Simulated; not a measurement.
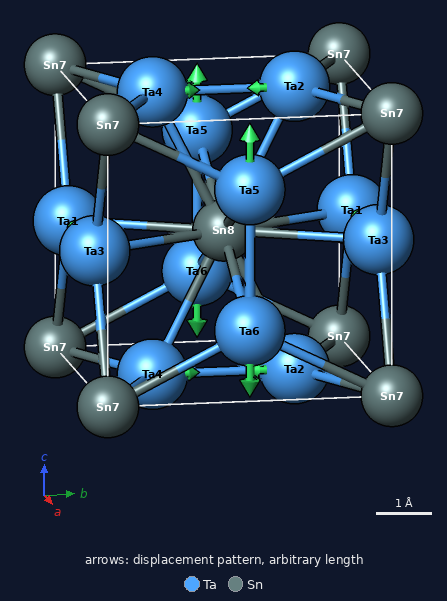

One vibrational mode of solid Ta3Sn at the zone centre. The green arrows are the displacements of the atoms (eigenvector over the root of the mass), of arbitrary overall length and sign. Style: ball-and-stick. Shown: the cell of the calculation, slightly off an axis.

These are results of DFT PBE, scalar-relativistic, plane waves, PAW, not measurements. Settings: plane-wave cutoff 420 eV; k-point mesh 8 × 8 × 8; occupations fermi dirac; smearing width 0.15 eV; no spin polarisation.

The frequencies depend somewhat on the k-mesh and the smearing.

Describe the mode and give its frequency.

This is the E_g mode (doubly degenerate; one member of the set is drawn) at 190 cm⁻¹, the highest optical level, Raman-active by symmetry. The Sn atoms stay at rest; atoms of one kind move against one another, with no net shift of their sublattice.

Cost: the PBE phonon run behind this took 7.8 min of wall time on one thread of AMD EPYC 9R45 (Zen 5), with a peak memory of 1.6 GiB. The host was shared, and the program was a development build.
